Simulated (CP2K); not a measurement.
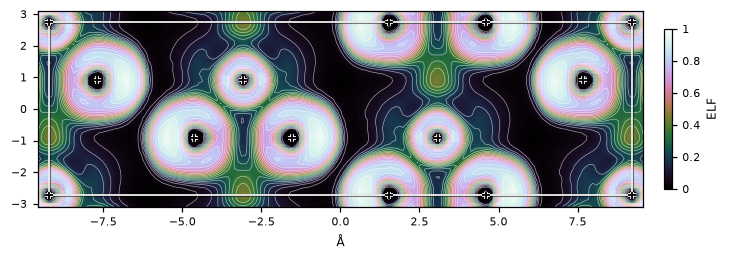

The ELF on a plane through atoms (crosses mark nuclei in the plane).

Computed with CP2K 2026.2, Kohn-Sham DFT of a periodic cell, PBEsol, GTH-PBE with UZH-TZVP basis.

Candidates:
A. Si, a = 6.65 Å, b = 6.65 Å, c = 3.84 Å, α = 90.00°, β = 90.00°, γ = 90.00°. Space group I4/mmm; a cell that goes back to a database of computed crystals (as listed there, or changed since), not necessarily the ambient phase.
B. MoS2, a = 3.16 Å, b = 3.16 Å, c = 18.45 Å, α = 90.00°, β = 90.00°, γ = 120.00°. Space group R3m; not relaxed (largest force 0.6 eV/Å); computed pressure about 3 GPa in this cell.

### Which system is this?

Candidate B: MoS2 on the (110) plane of the conventional cell, which holds Mo and S. Mo–S (2.39 Å): the ELF peaks at about 0.85 in the valence shell of S, 0.8 Å from its nucleus, and is about 0.45 at the midpoint.

Of two timed runs behind this (PBEsol single point; inputs of 3 to 4 atoms), the shorter took 86 s of wall time and the longer 2.1 min, on one thread of Arm Neoverse V1. Launch command of the longer: `OMP_NUM_THREADS=1 cp2k.psmp -i mos2_scf.inp -o mos2_scf.out`. The hosts were shared with other jobs.
